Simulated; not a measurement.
## CsBi2: an electron-density study

Space group Fd-3m; the calculation finds a residual pressure of about −2 GPa at this fixed cell. The cell comes from a database of computed structures, not from a measurement.

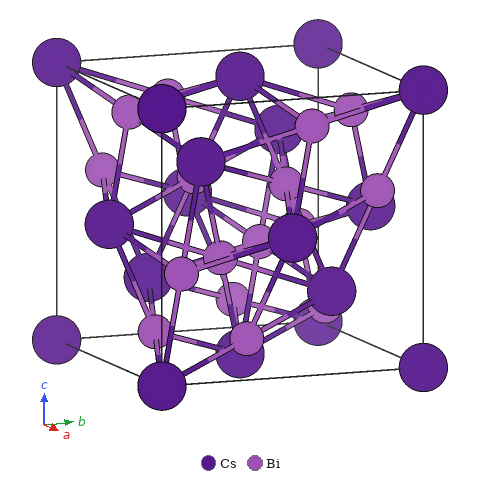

The conventional cell.

The calculation's input:

```
crystal:
  lattice:
    - [0.0, 4.879588247, 4.879588247]
    - [4.879588247, 0.0, 4.879588247]
    - [4.879588247, 4.879588247, 0.0]
  atoms:
    - { symbol: Cs, position: [0.5, 0.5, 0.5] }
    - { symbol: Cs, position: [0.75, 0.75, 0.75] }
    - { symbol: Bi, position: [0.625, 0.125, 0.125] }
    - { symbol: Bi, position: [0.125, 0.125, 0.125] }
    - { symbol: Bi, position: [0.125, 0.125, 0.625] }
    - { symbol: Bi, position: [0.125, 0.625, 0.125] }
basis:
  ecutwfc: 420
  fft_grid_basis: typed
kpoints:
  mp_grid: { grid: [6, 6, 6] }
hamiltonian:
  xc: lda
  pseudopotentials: { kind: paw }
scf:
  occupations: { method: gaussian, width: 0.05 }
output:
  forces: true
  stress: true
  eigenvalues: true
  bader: true
  write_density: true
  volumetric_format: npy
  elf: true
```

Launched as:

```sh
dft run input.yaml --threads 2 --pin off --max-ram 4096MiB --backend cpu --events-out ev --progress --plain --runs-dir out
```

The picture shows the conventional cell (a = 9.76 Å, b = 9.76 Å, c = 9.76 Å, α = 90.00°, β = 90.00°, γ = 90.00°).

Theory: DFT LDA, scalar-relativistic, plane waves, PAW.

Core electrons are frozen (PAW), so the maps are meaningful between the atoms, not at the nuclei.

Part 1: Bonding charge

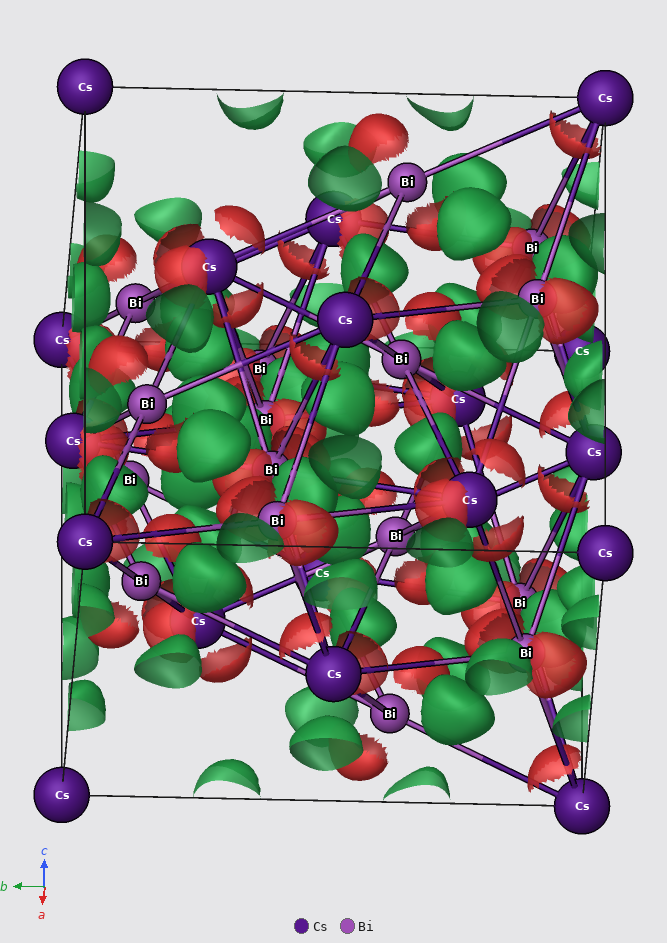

Deformation density (self-consistent density less superposed neutral spherical atoms): green surfaces at +0.01 and red ones at −0.01 e/Å³, in the conventional cell seen at an oblique angle (the regions close to the nuclei are left out). Cores are masked to 1.0 Å (Cs) and 0.9 Å (Bi).

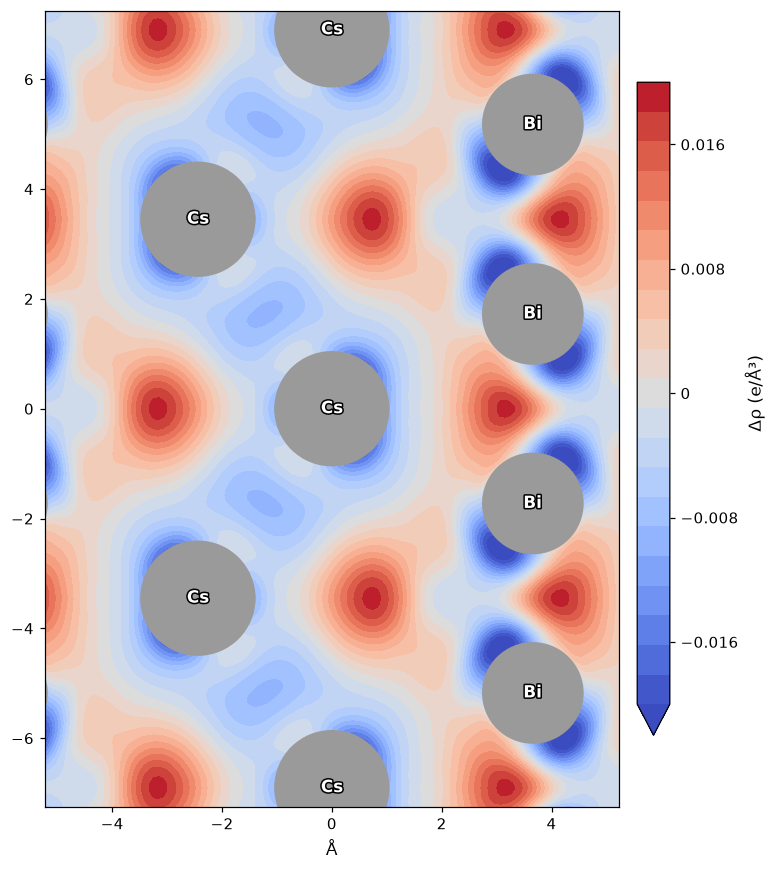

Also shown: a map on the (110) plane of the conventional cell, with grey discs over the atomic cores.

**Read the map: where is density gained and where lost?**

Bi–Bi (3.45 Å): Δρ is +0.012 e/Å³ at the midpoint.
- Over the whole cell, outside the masked cores, the largest gain, 0.019 e/Å³, lies 1.8 Å from a bismuth nucleus, and the largest loss lies at the edge of the masked core of Bi.
- In all about 0.10 e an atom is rearranged against the free atoms.

Part 2: States by energy

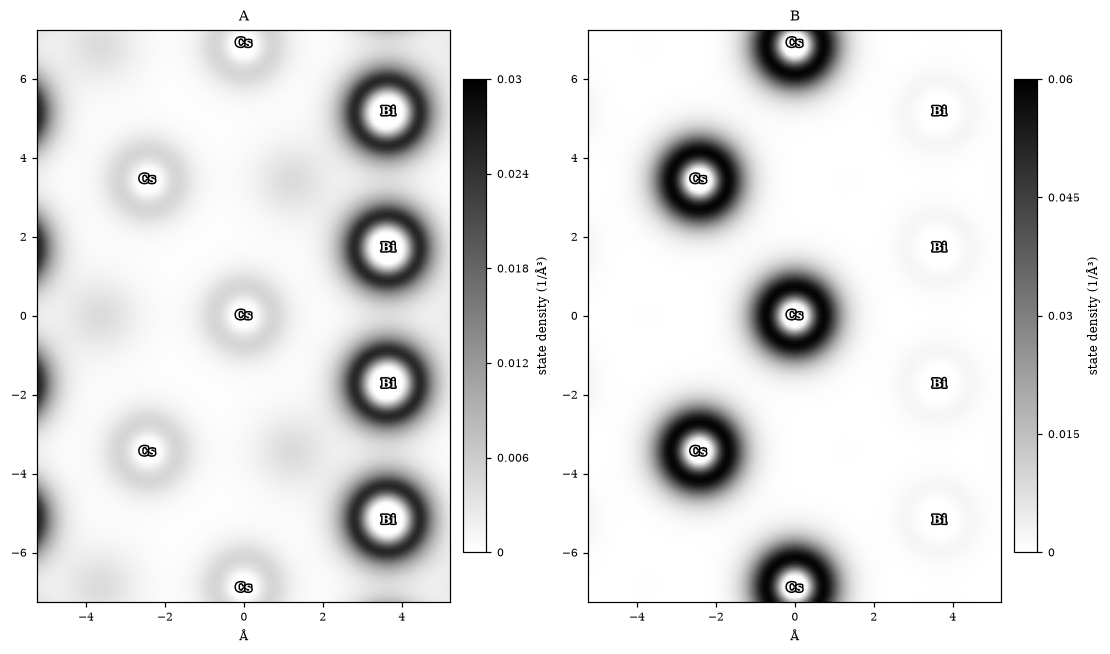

CsBi2: densities of the states in two energy windows, on the (101) plane of the conventional cell.

**The windows, about the Fermi level, are −12.1 to −9.6 eV and −9.2 to −8.6 eV. Which panel shows which?**

Panel A: −12.1 to −9.6 eV, a separate group of bands, mainly Bi 6s (80 %), Cs 5p (10 %) and Bi 6p (10 %).
Panel B: −9.2 to −8.6 eV, a separate group of bands, mainly Cs 5p (90 %).
The characters are Löwdin shares on a minimal set of atomic orbitals. At the bottom of an sp band the diffuse p orbitals of such a set take a share of s-like charge between the atoms, so the p share there is overstated.

Part 3: Change of volume

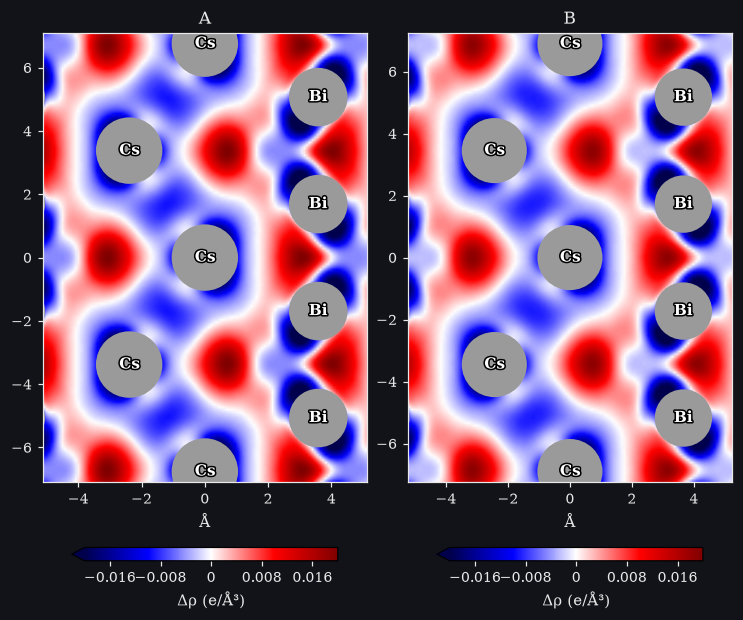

CsBi2: deformation density on the (011) plane of the conventional cell at two volumes, with the same fractional coordinates and one colour scale. Grey discs cover the cores. Panel A has 94 % of the volume of panel B.

**How do bonds, bonding charge and pressure respond to this change of volume?**

From B to A, Bi–Bi goes from 3.45 to 3.38 Å, and Δρ at its midpoint from +0.012 to +0.013 e/Å³.
The pressure is −2.5 GPa in B and −0.7 GPa in A.
The rearranged charge is 0.10 e an atom in B and 0.10 e in A.

Part 4: Putting it together

The two pressures give a mean stiffness −ΔP/Δln V of about 28 GPa over this range, with the atoms held at their fractional positions.

Run times: 46 s (base cell), 20 s (state densities) and 46 s (scaled cell), on 2 threads of Intel(R) Xeon(R) Processor @ 2.50GHz (Skylake/Cascade Lake), on a shared host.
